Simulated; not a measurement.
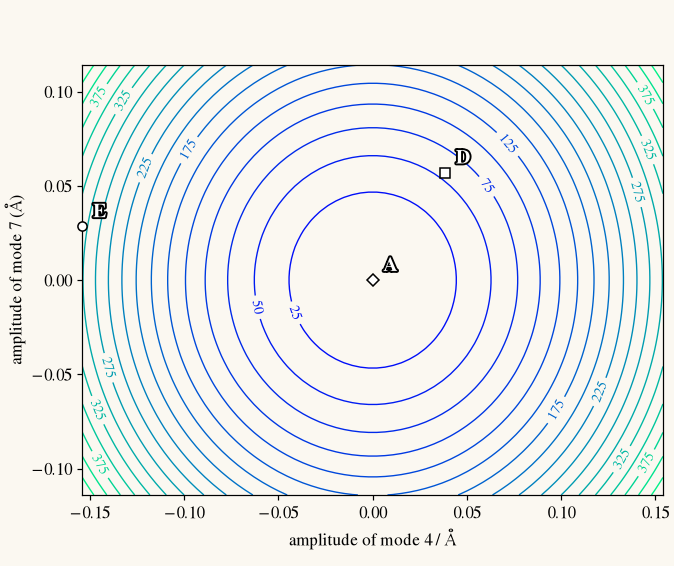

Si₂Mo (I4/mmm, No. 139; 3 atoms in the cell). The energy is mapped over two normal modes frozen in (zone-centre modes of the 3-atom cell of this scan). The first coordinate is: amplitude of mode 4 (278 cm⁻¹), largest displacement; the second: amplitude of mode 7 (333 cm⁻¹), largest displacement. Nothing is relaxed (the cell and all other modes fixed). The grid has 9 × 9 points; 25 points were computed and 56 follow by symmetry. Points are written as (first, second). All energies are given in meV per cell relative to the lowest grid point. Theory: DFT PBEsol, scalar-relativistic, plane waves, PAW. Settings: cutoff 420 eV, k-mesh 18×18×18, gaussian smearing 0.15 eV, no spin polarisation.

The picture shows contour lines labelled in meV, lettered points. Between grid points the surface is interpolated.

> Is E the lowest point of the computed grid?

No. E lies 310 meV above the lowest grid point, which is at (0.000 Å, 0.000 Å).

> What kind of point is each of A, D: minimum, saddle, maximum or slope?

A: minimum; D: on a slope. (In these two coordinates alone; a stationary point may lie a little off the grid point.)

PAW datasets: the set soft_1.

Run time: the run behind this (3 atoms in its input) took 17 min of wall time on 2 threads of Arm Neoverse V1. The command was `dft run input.yaml --threads 2 --pin off --max-ram 4096MiB --backend cpu --events-out ev --progress --plain --runs-dir out`. The host was shared with other jobs. The program was a development build.
